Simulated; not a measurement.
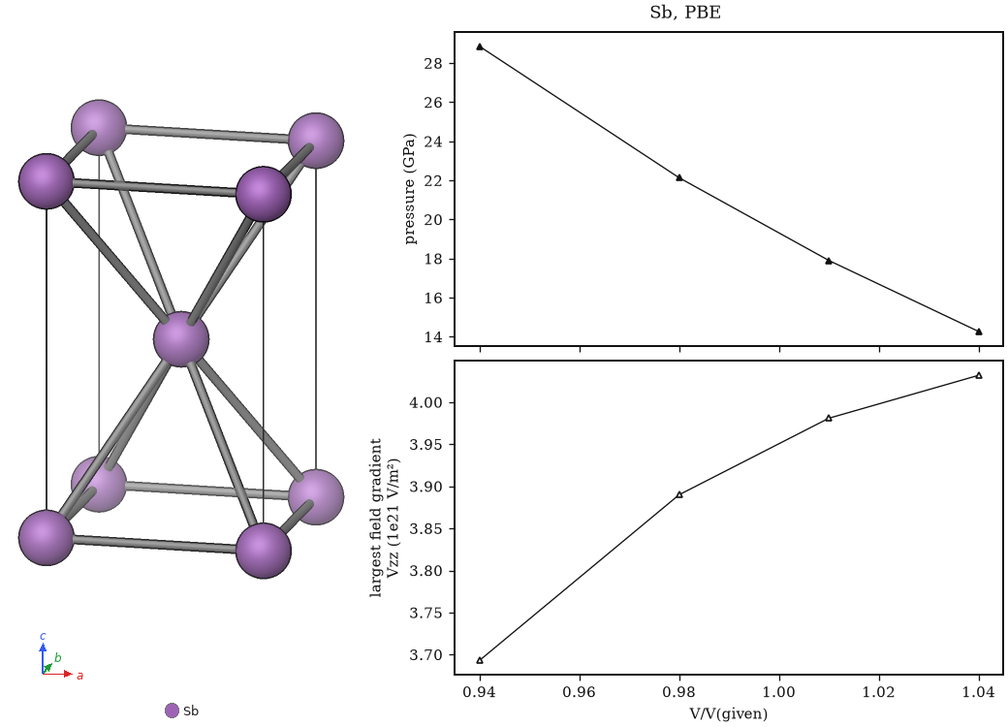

Pressure and largest field gradient Vzz against V/V(given) for Sb, space group I4/mmm (No. 139). The conventional cell is drawn beside the plot.

V(given) is 22.47 Å³/atom.

The pressure falls from 28.9 GPa at V/V(given) 0.94 to 14.3 GPa at 1.04. The largest field gradient Vzz rises from 3.693 1e21 V/m² at V/V(given) 0.94 to 4.032 1e21 V/m² at 1.04.

Calculation: periodic Kohn-Sham DFT of a crystal at fixed atoms, scaled to the stated factor times the given cell; pressure positive in compression. Level: PBE.

method all-electron PAW; relativity scalar; k mesh 19×19×19; occupations Fermi–Dirac; smearing width 0.05 eV; nucleus Gaussian.

Cell as given: a = 3.268 Å, b = 3.268 Å, c = 3.268 Å, α = 125.16°, β = 125.16°, γ = 81.27°; 1 atom.

Note: field gradient without spin-orbit coupling on heavy atoms; no gap: field gradients move with the k mesh; no spin-orbit coupling on heavy atoms; the volumes run don't bracket the minimum of the energy, so any equilibrium value is extrapolated; the atomic fractions, and in a volume scan the shape, are frozen while scaling, which makes layered, chain and framework solids too stiff.

Input of one of the runs behind the figure:
```
crystal:
  lattice:
    - [-1.5100000367, 1.5100000367, 2.4882392632]
    - [1.5100000367, -1.5100000367, 2.4882392632]
    - [1.5100000367, 1.5100000367, -2.4882392632]
  atoms:
    - { symbol: Sb, position: [0.0, 0.0, 0.0] }
kpoints:
  mp_grid: { grid: [19, 19, 19] }
scf:
  occupations: { method: fermi_dirac, width: 0.05 }
hamiltonian:
  xc: pbe
  pseudopotentials: { kind: all_electron, datasets: crystal }
output:
  forces: true
  stress: true
  eigenvalues: true
  efg: { contact_densities: true }
```

Command:
```bash
dft run input.yaml --threads 1 --pin off --max-ram 3072MiB --backend cpu --events-out ev --progress --plain --runs-dir out
```

Run times: 4 timed runs behind this took 10 to 16 s of wall time each, on one thread of Intel Xeon Platinum 8488C (Sapphire Rapids). The hosts were shared with other jobs. The program was a development build.
